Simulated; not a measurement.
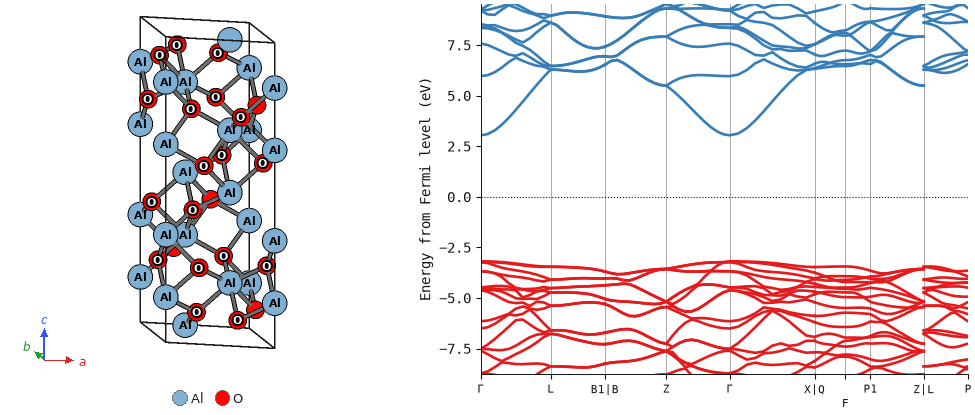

Band structure, beside the structure. Energies are counted from the Fermi level.

System: corundum-type Al₂O₃, space group R-3c, 10 atoms in the primitive cell; a = 4.760 Å, c = 12.996 Å (hexagonal axes).

Level of theory: PBE, built-in PAW earlier set, no spin polarisation, no spin-orbit coupling, 7×7×7 k mesh, 1050 eV cutoff, Fermi-Dirac smearing of 0.05 eV.

Read off the fundamental gap and say whether it is direct.

The material is gapped. The gap along this path is 6.22 eV and direct: both edges lie at Γ.

How many bands meet at the valence-band top?

The top valence level at Γ is a single band, not degenerate (spin aside). The next level lies only 0.05 eV lower.

How much do the top valence band and the lowest conduction band disperse along the path?

The top valence band spans 0.6 eV and the lowest conduction band 3.7 eV.

LDA, GGA and most meta-GGA functionals understate gaps. The cell is at 7 GPa in this functional. In reduced coordinates of the cell that was run, L is (0.5, 0, 0), B1 is (0.5, 0.234, −0.234), B is (0.766, 0.5, 0.234), Z is (0.5, 0.5, 0.5), X is (0.367, 0, −0.367), Q is (0.633, 0.367, 0), F is (0.5, 0.5, 0), P1 is (0.633, 0.633, 0.234) and P is (0.766, 0.367, 0.367).

The PBE band structure behind this (10 atoms in its input) took 33 s of wall time on 2 threads of Intel Xeon Platinum 8581C (Emerald Rapids), with a peak memory of 1.6 GiB. The command was `dft run input.yaml --threads 2 --pin off --max-ram 5120MiB --backend cpu --events-out ev --progress --plain --runs-dir out`. The host was shared with other jobs. The program was a development build.
